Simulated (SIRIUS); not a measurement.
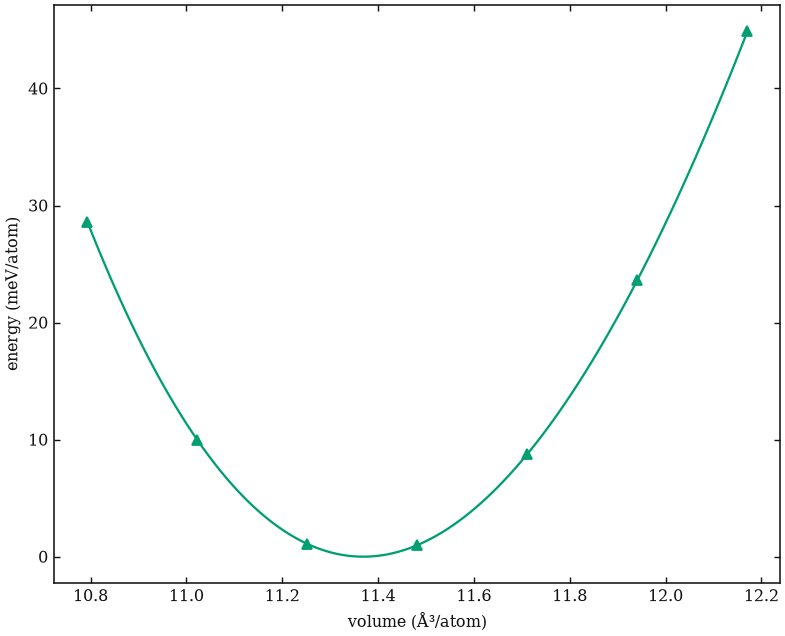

Plotted: energy against volume for HfN, space group Fm-3m (No. 225).

Starting cell:
```yaml
crystal:
  lattice:
    - [0.00000, 2.25600, 2.25600]
    - [2.25600, 0.00000, 2.25600]
    - [2.25600, 2.25600, 0.00000]
  atoms:
    - { symbol: Hf, position: [0.00000, 0.00000, 0.00000] }
    - { symbol: N, position: [0.50000, 0.50000, 0.50000] }
```

Method: plane-wave DFT, no spin polarisation; energies at scaled volumes of the given cell, shape and fractions fixed, counted from the fit's minimum, third-order Birch-Murnaghan fit (SIRIUS 7.12.0). Level: PBEsol.

k mesh 10×10×10; occupations Fermi–Dirac; smearing width 0.05 eV; potentials dojo sr pbesol 0.4.1 standard; wave cutoff 1152 eV; density cutoff 4606 eV.

This calculation gives: equilibrium volume 11.37 Å³/atom and bulk modulus 287 GPa.

Now Hf is replaced by Ga on all its sites, which gives GaN in the same structure. The second calculation uses k mesh 11×11×11. What happens?

The equilibrium volume falls from 11.37 to 9.41 Å³/atom (−17 %) and the bulk modulus falls from 287 to 232 GPa (−19 %).

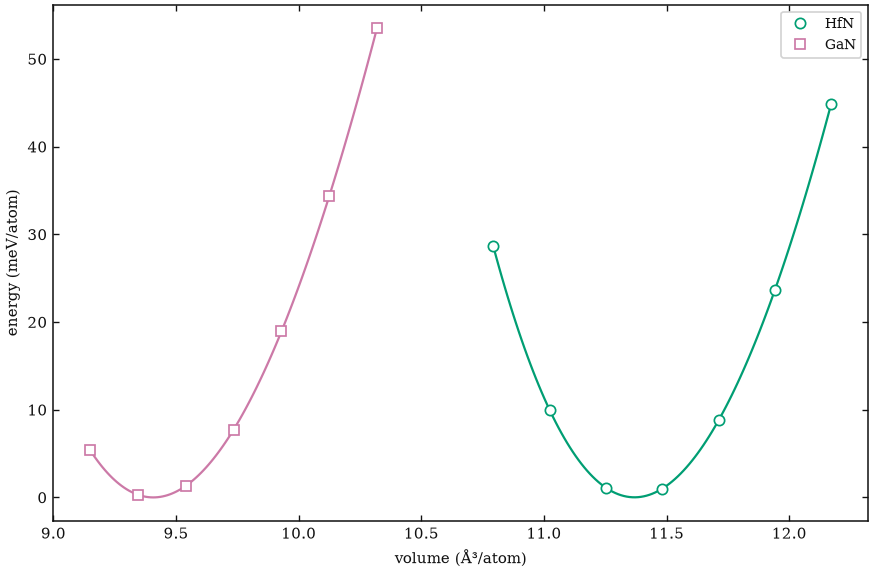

The two results together.

V0 and the bulk modulus come from third-order Birch–Murnaghan fits.

Cost: of two timed runs behind this (PBEsol equation of state; inputs of 2 atoms), the shorter took 2.9 min of wall time and the longer 6.3 min, on one thread of Intel Xeon 6975P-C (Granite Rapids) or Intel Xeon Platinum 8175M (Skylake/Cascade Lake). The hosts were shared with other jobs, which can slow a run.
